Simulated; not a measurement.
# TiW₁₅Se₃₂ (charge −1): single-point calculation (part 1 of 2)

The run: single-point calculation of TiW₁₅Se₃₂ (defect cell, 48 atoms in the cell, total charge −1). Method and program: DFT PBE, scalar-relativistic, plane waves, PAW, spin-polarised.

The structure derives from a Materials Project entry.

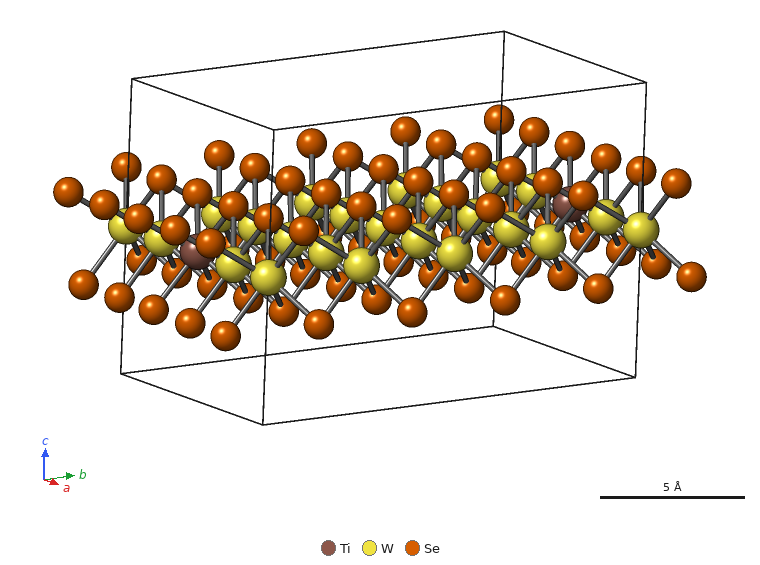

**Figure 1.** The input geometry (ball-and-stick view of the cell of the calculation, with the vacuum cut short, seen slightly off an axis; bonded neighbours outside the cell are drawn too). An atom can appear more than once, as a periodic image. Near neighbours in the periodic cell (some may lie outside the picture): Ti has 6 Se at 2.54 to 2.56 Å; W has 6 Se at 2.53 to 2.55 Å; Se has 3 W at 2.53 to 2.55 Å; Se has 1 Ti at 2.54 to 2.56 Å and 2 W at 2.54 Å.

## Input
```yaml
crystal:
  lattice:
    - [-6.635875, 11.493672, 1.0e-06]
    - [6.635876, 11.493672, 2.0e-06]
    - [1.658969, 2.873418, -16.658142]
  atoms:
    - { symbol: Ti, position: [0.4998293347, 0.0016905365, -0.000141379], spin: 0.2 }
    - { symbol: W, position: [0.4996419893, 0.2525818293, -0.0001560335] }
    - { symbol: W, position: [0.7523488355, 0.0009596384, -0.0001586156], spin: -0.07 }
    - { symbol: W, position: [2.98967e-05, 0.0001830423, -0.0001885314] }
    - { symbol: W, position: [-0.0005929698, 0.2503106025, -0.0002082771] }
    - { symbol: W, position: [-0.0003557231, 0.5000386998, -0.0001839637] }
    - { symbol: W, position: [-0.0016944246, 0.7511887194, -0.0001619565] }
    - { symbol: W, position: [0.2451827425, 0.001987907, -0.0001985577], spin: 0.12 }
    - { symbol: W, position: [0.2472997633, 0.2531748512, -0.0001998291], spin: -0.06 }
    - { symbol: W, position: [0.250798832, 0.4986304605, -0.0001635875] }
    - { symbol: W, position: [0.5000953587, 0.5002823303, -0.0001842073] }
    - { symbol: W, position: [0.5016700972, 0.7450420487, -0.0001990217], spin: 0.14 }
    - { symbol: W, position: [0.7502391859, 0.2504276446, -0.0001854388] }
    - { symbol: W, position: [0.7500645632, 0.4997159078, -0.0001954237] }
    - { symbol: W, position: [0.7533931066, 0.7460479742, -0.0001754974], spin: -0.11 }
    - { symbol: W, position: [0.2506270114, 0.7510940963, -0.0001818907] }
    - { symbol: Se, position: [0.834227689, 0.1092805733, 0.8989482685] }
    - { symbol: Se, position: [0.3303128512, 0.1095919188, 0.9008305708], spin: 0.2 }
    - { symbol: Se, position: [0.3334747344, 0.3583274021, 0.8987192256] }
    - { symbol: Se, position: [0.3331045486, 0.608774077, 0.8995853917] }
    - { symbol: Se, position: [0.5847181709, 0.1097055781, 0.9004253412], spin: 0.2 }
    - { symbol: Se, position: [0.5835200993, 0.3594502342, 0.8991507408] }
    - { symbol: Se, position: [0.8332299256, 0.3587578474, 0.898944814] }
    - { symbol: Se, position: [0.8343955578, 0.606951877, 0.89867505] }
    - { symbol: Se, position: [0.8322925355, 0.8591807231, 0.8990929125] }
    - { symbol: Se, position: [0.0810904575, 0.1096842453, 0.8985490298] }
    - { symbol: Se, position: [0.0820203536, 0.3595519744, 0.8989959351] }
    - { symbol: Se, position: [0.0832288166, 0.6086774258, 0.8997006403] }
    - { symbol: Se, position: [0.083375612, 0.8584463935, 0.8994863306] }
    - { symbol: Se, position: [0.3339351145, 0.8593252143, 0.8994238948] }
    - { symbol: Se, position: [0.584159989, 0.6065811562, 0.8984298663] }
    - { symbol: Se, position: [0.5846973418, 0.8551605723, 0.9013265998], spin: 0.2 }
    - { symbol: Se, position: [0.8342819677, 0.058858573, 0.1006989089] }
    - { symbol: Se, position: [0.3303129106, 0.0601107814, 0.0988011216], spin: 0.2 }
    - { symbol: Se, position: [0.3334774066, 0.3077462076, 0.1009426742] }
    - { symbol: Se, position: [0.3331253978, 0.5586723485, 0.1000710775] }
    - { symbol: Se, position: [0.5847684121, 0.0599844512, 0.099305234], spin: 0.2 }
    - { symbol: Se, position: [0.5835517331, 0.3091345521, 0.100497572] }
    - { symbol: Se, position: [0.833257989, 0.3083252015, 0.100657627] }
    - { symbol: Se, position: [0.8344072455, 0.556341141, 0.1009569649] }
    - { symbol: Se, position: [0.8323117726, 0.8087831438, 0.1005859529] }
    - { symbol: Se, position: [0.0811179388, 0.0590850465, 0.1010366288] }
    - { symbol: Se, position: [0.0820205444, 0.3091361036, 0.1006063664] }
    - { symbol: Se, position: [0.0832242876, 0.5585920269, 0.0999641133] }
    - { symbol: Se, position: [0.0833956334, 0.8083030038, 0.1001678798] }
    - { symbol: Se, position: [0.3339521021, 0.8091755115, 0.1001689604] }
    - { symbol: Se, position: [0.5841685271, 0.5559021734, 0.1011809979] }
    - { symbol: Se, position: [0.5847213062, 0.8058365716, 0.09839439], spin: 0.2 }
magnetization:
  spin_polarized: true
total_charge: -1
basis:
  ecutwfc: 420
  fft_grid_basis: typed
kpoints:
  mp_grid: { grid: [1, 1, 1] }
hamiltonian:
  xc: pbe
  pseudopotentials: { kind: paw }
scf:
  occupations: { method: gaussian, width: 0.05 }
output:
  forces: true
  stress: false
  eigenvalues: true
  bader: true
  write_density: true
  volumetric_format: npy
  populations: true
```

Machine: 8 threads of Arm Neoverse V1, 24 GiB of memory available, shared host.

Launch command:
```bash
dft run input.yaml --threads 8 --pin off --max-ram 16384MiB --backend cpu --events-out ev --progress --plain --runs-dir out
```

## Log
```
Engine: dft, aarch64-unknown-linux-gnu
Pseudopotentials: kind: paw
Pseudopotential: Ti, paw, valence charge 12, recommended cutoff 420 eV (normal), Ti.paw
Pseudopotential: W, paw, valence charge 14, recommended cutoff 420 eV (normal), W.paw
Pseudopotential: Se, paw, valence charge 16, recommended cutoff 420 eV (normal), Se.paw
Functional definition: PBE
  parameter kappa = 0.804
  parameter beta = 0.06672455060314922
  exchange = pbe_x(kappa = kappa, mu = beta*pi^2/3)
  correlation = pbe_c(beta = beta)
Crystal: 48 atoms, lattice volume = 2541.052 Å³
Basis set: ecut = 420 eV, 49711 PW (Γ), exchange–correlation on 180×180×240 points (8 copies of the dense FFT grid, shifted against one another)
Bands: 443, of which v1, the nominal top of the filled ones, is band 368 counted from 1 (367 counted from 0)
Symmetry: 1 space group operations
Space group: P1 (ITA 1), of the structure as read, at distance tolerance 1.4e-4 Å
Magnetic group: BNS 1.1 (UNI 1), of the structure as read, at distance tolerance 1.4e-4 Å
k-points: 1
Non-local potential: Ti, projectors of the file, l = 0: 3, l = 1: 2, l = 2: 3, l = 3: 1
Non-local potential: W, projectors of the file, l = 0: 3, l = 1: 2, l = 2: 2, l = 3: 1
Non-local potential: Se, projectors of the file, l = 0: 2, l = 1: 2, l = 2: 3, l = 3: 1
PAW form: soft (Blöchl's): semilocal exchange-correlation on the pseudo side does not see the compensation charge
PAW one-centre angular grid: Ti, 590 points (default); XC on 64 Gauss nodes
PAW one-centre angular grid: W, 590 points (default); XC on 64 Gauss nodes
PAW one-centre angular grid: Se, 590 points (default); XC on 64 Gauss nodes
Initial density: superposition of atomic densities (neutral atoms scaled as one to the charged cell's electrons: chi_scale 0, normalization atom)
Starting moments: Σ|m| = 1.9 μB on 12 of 48 sites
Initial wavefunctions: pseudopotential atomic-orbital guess
Functional: x = pbe(κ = 0.804, μ = 0.2195149727645171), c = pbe(β = 0.06672455060314922)
iter 1 solved again at ethr=1.82e-3 eV; its pass at ethr=3.10e-3 eV (dr2=1.34e1 eV) is discarded
SCF iter   1: F=—  HF=-333308.227921 eV  |F-HF|=—  |Δ(HF+E_count)|=         —  Δρ=1.09e-2 (↑1.07e-2 ↓1.09e-2)  dr2=1.35e1  dr2_m=4.12e-2  M=0.653 μB ∫|m|=0.720 μB  β_m=0.30  ethr=1.82e-3  ⟨swp⟩=1.0  Hψ=4576  notcnv=0
Mixer restart at iter 1: flushing history
preconditioner: auto → Resta (q_TF=auto, 2.219 Å⁻¹)  ε∞=3.0  [insulator: Δε(μ)=0.066 eV  Ē_g=8.730 eV  σ=0.050 eV  W_gap=0.65  n_scr=456 (ndim 8)  ℏωp=12.5 eV  f_vac=0.593  D(μ)=14.54/eV (n_scr^D=46)  ε∞_Penn≈3.0  vacuum switching on, ρ_ref=5.5e-3 e/Å³]
spin=Collinear: Resta preconditioning applied to the charge; magnetization (m = ρ↑ − ρ↓) channel mixes plain (no charge-response kernel on spin).
SCF iter   2: F=—  HF=-333307.484311 eV  |F-HF|=—  |Δ(HF+E_count)|=   7.44e-1  Δρ=7.53e-3 (↑7.27e-3 ↓7.53e-3)  dr2=5.94e0  dr2_m=2.24e-2  M=0.763 μB ∫|m|=0.828 μB  β_m=0.56  ethr=1.82e-3  ⟨swp⟩=2.0  Hψ=1036  notcnv=0
SCF iter   3: F=—  HF=-333308.841174 eV  |F-HF|=—  |Δ(HF+E_count)|=    1.36e0  Δρ=3.54e-3 (↑3.33e-3 ↓3.54e-3)  dr2=3.99e0  dr2_m=5.73e-3  M=0.948 μB ∫|m|=1.062 μB  β_m=0.47  ethr=8.08e-4  ⟨swp⟩=3.0  Hψ=1570  notcnv=0
SCF iter   4: F=—  HF=-333308.629256 eV  |F-HF|=—  |Δ(HF+E_count)|=   2.12e-1  Δρ=1.59e-3 (↑1.40e-3 ↓1.59e-3)  dr2=5.32e-1  dr2_m=3.03e-3  M=0.962 μB ∫|m|=1.091 μB  β_m=0.49  ethr=5.43e-4  ⟨swp⟩=2.0  Hψ=1184  notcnv=0  defer=130
SCF iter   5: F=—  HF=-333308.643955 eV  |F-HF|=—  |Δ(HF+E_count)|=   1.47e-2  Δρ=6.80e-4 (↑6.55e-4 ↓6.80e-4)  dr2=9.31e-2  dr2_m=8.89e-4  M=0.983 μB ∫|m|=1.140 μB  β_m=0.49  ethr=7.24e-5  ⟨swp⟩=2.0  Hψ=1126  notcnv=0  defer=132
SCF iter   6: F=—  HF=-333308.643384 eV  |F-HF|=—  |Δ(HF+E_count)|=   5.71e-4  Δρ=3.17e-4 (↑3.17e-4 ↓3.12e-4)  dr2=2.92e-2  dr2_m=1.79e-4  M=0.987 μB ∫|m|=1.159 μB  β_m=0.45  ethr=1.27e-5  ⟨swp⟩=2.0  Hψ=1109  notcnv=0  defer=132
SCF iter   7: F=—  HF=-333308.641950 eV  |F-HF|=—  |Δ(HF+E_count)|=   1.43e-3  Δρ=1.55e-4 (↑1.48e-4 ↓1.55e-4)  dr2=2.70e-3  dr2_m=4.73e-5  M=0.990 μB ∫|m|=1.173 μB  β_m=0.53  ethr=3.97e-6  ⟨swp⟩=2.0  Hψ=1173  notcnv=0  defer=132
SCF iter   8: F=—  HF=-333308.644273 eV  |F-HF|=—  |Δ(HF+E_count)|=   2.32e-3  Δρ=1.02e-4 (↑9.83e-5 ↓1.02e-4)  dr2=2.86e-3  dr2_m=1.22e-5  M=0.992 μB ∫|m|=1.182 μB  β_m=0.53  ethr=3.68e-7  ⟨swp⟩=2.0  Hψ=1143  notcnv=0  defer=132
SCF iter   9: F=—  HF=-333308.644678 eV  |F-HF|=—  |Δ(HF+E_count)|=   4.05e-4  Δρ=3.73e-5 (↑3.73e-5 ↓3.62e-5)  dr2=2.20e-4  dr2_m=2.94e-6  M=0.992 μB ∫|m|=1.185 μB  β_m=0.54  ethr=3.68e-7  ⟨swp⟩=2.0  Hψ=1033  notcnv=0  defer=132
SCF iter  10: F=—  HF=-333308.644764 eV  |F-HF|=—  |Δ(HF+E_count)|=   8.66e-5  Δρ=1.58e-5 (↑1.58e-5 ↓1.53e-5)  dr2=7.34e-5  dr2_m=3.54e-7  M=0.993 μB ∫|m|=1.188 μB  β_m=0.53  ethr=2.99e-8  ⟨swp⟩=2.0  Hψ=1592  notcnv=0  defer=132
SCF iter  11: F=—  HF=-333308.644766 eV  |F-HF|=—  |Δ(HF+E_count)|=   1.56e-6  Δρ=1.20e-5 (↑1.20e-5 ↓1.17e-5)  dr2=4.93e-5  dr2_m=1.25e-7  M=0.993 μB ∫|m|=1.189 μB  β_m=0.46  ethr=9.98e-9  ⟨swp⟩=2.0  Hψ=1107  notcnv=0  defer=132
SCF iter  12: F=—  HF=-333308.644765 eV  |F-HF|=—  |Δ(HF+E_count)|=   1.06e-6  Δρ=5.39e-6 (↑4.88e-6 ↓5.39e-6)  dr2=5.63e-6  dr2_m=6.19e-8  M=0.993 μB ∫|m|=1.189 μB  β_m=0.55  ethr=6.70e-9  ⟨swp⟩=1.0  Hψ=886  notcnv=0  defer=132
SCF iter  13: F=—  HF=-333308.644767 eV  |F-HF|=—  |Δ(HF+E_count)|=   2.61e-6  Δρ=2.61e-6 (↑2.61e-6 ↓2.44e-6)  dr2=1.77e-6  dr2_m=1.23e-8  M=0.993 μB ∫|m|=1.189 μB  β_m=0.54  ethr=7.65e-10  ⟨swp⟩=2.0  Hψ=1097  notcnv=0  defer=132
SCF iter  14: F=—  HF=-333308.644768 eV  |F-HF|=—  |Δ(HF+E_count)|=   7.10e-7  Δρ=1.52e-6 (↑1.44e-6 ↓1.52e-6)  dr2=6.09e-7  dr2_m=4.44e-9  M=0.993 μB ∫|m|=1.189 μB  β_m=0.49  ethr=2.41e-10  ⟨swp⟩=2.0  Hψ=1141  notcnv=0  defer=132
SCF iter  15: F=—  HF=-333308.644768 eV  |F-HF|=—  |Δ(HF+E_count)|=   4.18e-8  Δρ=6.43e-7 (↑5.72e-7 ↓6.43e-7)  dr2=8.07e-8  dr2_m=1.95e-9  M=0.993 μB ∫|m|=1.189 μB  β_m=0.48  ethr=8.29e-11  ⟨swp⟩=2.0  Hψ=1136  notcnv=0  defer=132
SCF iter  16: F=—  HF=-333308.644768 eV  |F-HF|=—  |Δ(HF+E_count)|=   6.40e-9  Δρ=3.91e-7 (↑3.91e-7 ↓3.17e-7)  dr2=2.38e-8  dr2_m=6.29e-10  M=0.993 μB ∫|m|=1.189 μB  β_m=0.49  ethr=1.10e-11  ⟨swp⟩=2.0  Hψ=1592  notcnv=0  defer=132
SCF iter  17: F=-333308.644768 eV  HF=-333308.644768 eV  |F-HF|=2.18e-8  |Δ(HF+E_count)|=   3.49e-9  Δρ=2.97e-7 (↑2.44e-7 ↓2.97e-7)  dr2=1.72e-8  dr2_m=2.70e-10  M=0.993 μB ∫|m|=1.189 μB  ethr=3.24e-12  ⟨swp⟩=9.0  Hψ=3409  notcnv=0
SCF 1 converged in 17 iterations: F = -333308.644768 eV  dr2 = 1.72e-8
  greatest PAW one-centre occupation: 1.000 electrons in one spin orbital (limit 2), on the Se atom at site 41 (counted from 0), in its partial waves of l = 2
```

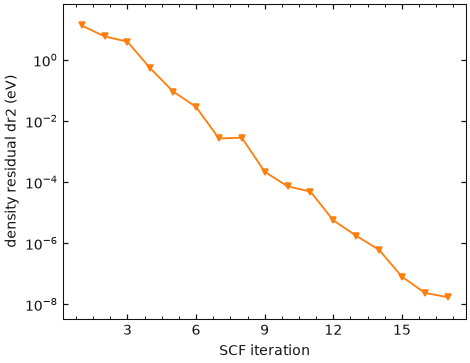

**Figure 2.** Convergence of the self-consistent field: density residual dr2 against the SCF iteration. The residual falls almost steadily, with no more than small rises.

```
SCF converged after 17 iterations
Magnetization: 0.9930 μB (367.9965 up, 367.0035 down)
Absolute magnetization: 1.1934 μB (∫|ρ↑−ρ↓|, with the PAW one-centre terms)
Spin contamination: 0.0025 ħ² per cell (⟨S²⟩ above its minimum at these occupations)
Per-site moments (μB) at R_I (Å): [(0.1790457893044805, 1.0495873170319872), (0.041728762545435845, 1.0464281379426685), (0.060042761065417026, 1.0452063374510152), (-0.0007353982573063726, 1.047876494178841), (-0.0007163704861058576, 1.0492444779318197), (0.00025718514781547806, 1.0472701376521625), (0.009852276722391477, 1.0481566419449937), (0.08073529157417478, 1.043537602641778), (0.034114359035349894, 1.0459022305895498), (0.01018018683090497, 1.0483722565892593), (-0.00048761272314011686, 1.0475947337836928), (0.07267472961551068, 1.0432413949124253), (0.002311276875844715, 1.0490623719961205), (-0.0020237390981372636, 1.0492871413288731), (0.04439114742507415, 1.0442902864540196), (0.009201026986628783, 1.0481415460407335), (0.00045175139525189395, 1.0452063374510152), (0.005933419387320309, 1.0473340769694799), (0.00032296641626728784, 1.0483722565892593), (0.002638980908693385, 1.0493725060970458), (0.0025381689393144395, 1.0480070574708902), (0.0005337077590719788, 1.0464281379426685), (-0.0006282659838806097, 1.0490995754765302), (0.0001878108729346161, 1.0442902864540196), (0.0007376254438865692, 1.0482124282817644), (0.00018858889757829972, 1.043713257319054), (0.00042211969139812375, 1.0459022305895498), (0.002063134794754128, 1.0495828461601382), (0.003017662195263457, 1.0491818333917327), (0.0011776078261327722, 1.0481465977089397), (3.86380230187746e-5, 1.0432413949124253), (0.008761985982465864, 1.0470625484691625), (0.0004524330558430436, 1.0452918697944267), (0.00592801151681359, 1.0475039808831503), (0.00032857797689030566, 1.048412617504047), (0.002642968070446447, 1.0494101295755687), (0.0025231064526166852, 1.0480406866469834), (0.0005353044595032429, 1.0464355130922662), (-0.0006277254536978922, 1.0490623719961205), (0.0001847170047844145, 1.0443554742726893), (0.0007328246403804216, 1.0481566419449937), (0.00019215552475127263, 1.043537602641778), (0.00041977427567136766, 1.0459110274656025), (0.0020644542784379223, 1.0496437769202611), (0.0030199338143280076, 1.04922666257249), (0.0011848236082152412, 1.0481415460407335), (3.5237219543276694e-5, 1.0432515629092733), (0.008698835590250314, 1.047470132287359)]
Free energy (F): -333308.644768 eV
Harris-Foulkes:  -333308.644768 eV  (|F-HF|=2.18e-8)
Internal energy: -333308.643424 eV  (E = F + TS)
E sigma→0 (E₀):  -333308.644096 eV
Entropy (-TS):   -0.001344 eV (-0.028 meV/atom)
Fermi energy:    2.209680 eV
--- Per-component energies (eV) ---
  E_band       = -21093.066294
  E_kinetic    = 10844.754210
  E_local      = -509020.258266  (includes V_loc(G=0)·N_el)
  E_nonlocal   = -19032.304957
  E_hartree    = 249017.101138
  E_xc         = -7452.986657
  E_vxc        = -6868.165176  (∫ρ·V_xc dr)
  E_paw        = -190653.081844  (= ΣΔE_a)
  E_vpaw       = 4948.749859  (= ΣTr[D̂ρ^β])
  E_aug_tail   = -0.019735  (compensation charges beyond the density's cutoff)
  E_ewald      = 132988.152688
  E_smearing   = -0.001344  (= −TS)
  E_closure    = -0.000000  (closes the sum)
  E_deformation_potential = -7.205359  (in the stress; not in F)
  Σ components = -333308.644768   (vs F -333308.644768, Δ=0.00e0)
```

Timing: the run behind this (48 atoms in its input) took 2.6 min of wall time on 8 threads of Arm Neoverse V1. The machine was shared with other jobs. The program was a development build.
